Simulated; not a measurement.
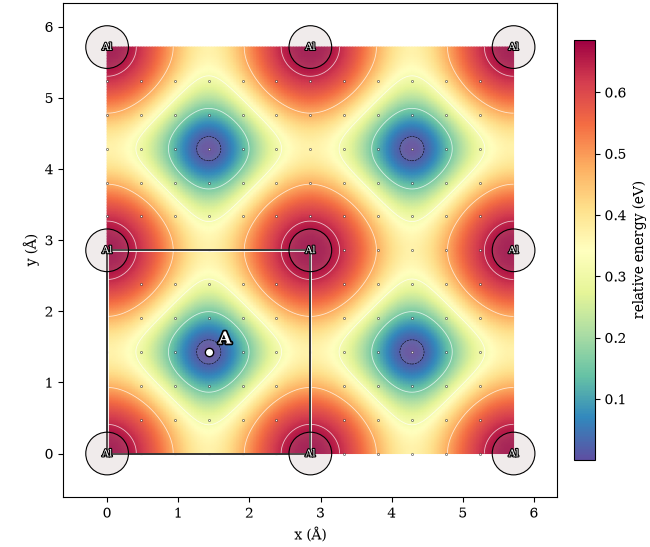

Li on an Al(100) slab cut from the Fm-3m phase, its upper half relaxed before the scan (12 atoms of substrate and one adsorbate in a 2 × 2 cell). 
- Li is moved over the surface cell; relaxed at each place: the height of the adsorbate's atoms; substrate rigid; the origin of the map has the adsorbate above Al9.
- Places are given modulo a cell vector. The map is drawn in real space over the plane of the surface.
- The grid has 6 × 6 points; 10 points were computed and 26 follow by symmetry.
- Places are given in fractions of the 1 × 1 surface cell.
- Energies: eV, counted from the lowest grid point.
- Level of theory: DFT PBE, scalar-relativistic, plane waves, PAW. Settings: cutoff 420 eV, k-mesh 5×5×1, gaussian smearing 0.1 eV, no spin polarisation.

In the figure: a smooth colour map with a few white contour lines, dots at the grid points, labelled circles for the atoms of the top layer and small ones for the second layer, the outline of one cell of the 2 × 2 shown, the point A. Between grid points the surface is interpolated.

Find the lowest pass out of the well at A.

Answer. The easiest path leads from the well at a fourfold hollow over a second-layer Al atom, (3/6, 3/6) of the cell vectors to its copy one period on. Its highest point lies about 0.37 eV above the bottom of the first well on the interpolated surface, at a bridge site between two Al atoms, (3/6, 0/6) of the cell vectors. This is the barrier on the constrained surface; relaxing the other coordinates would change it.

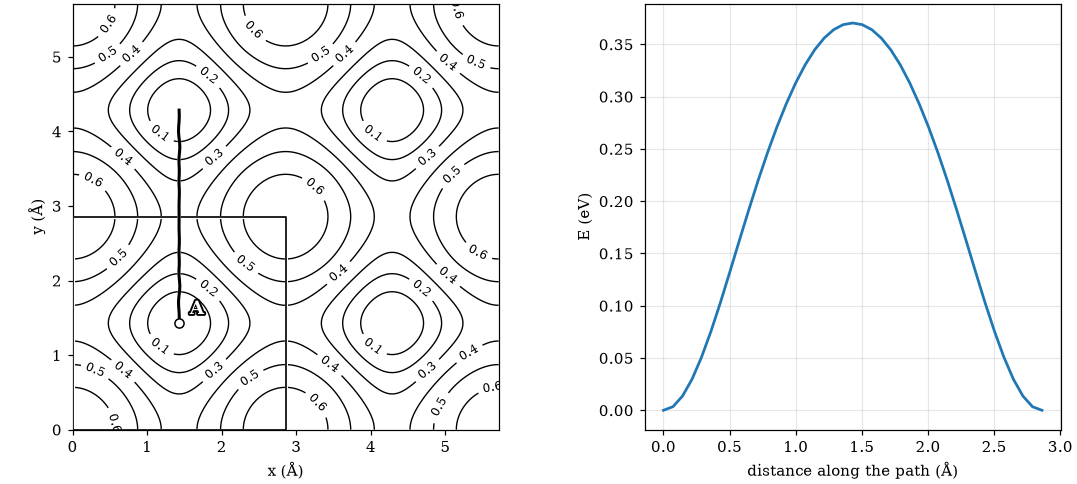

Drawn: contour lines labelled in eV, a line along the lowest path, the outline of one cell of the 2 × 2 shown, the energy along the path at the right. Between grid points the surface is interpolated.

PAW datasets: the set soft_1.

Timing: the run behind this (13 atoms in its input) needed 5.3 min of wall time on 4 threads of Arm Neoverse N1. The command was `dft run input.yaml --threads 4 --pin off --max-ram 12288MiB --backend cpu --events-out ev --progress --plain --runs-dir out`. The host was shared, and the program was a development build.
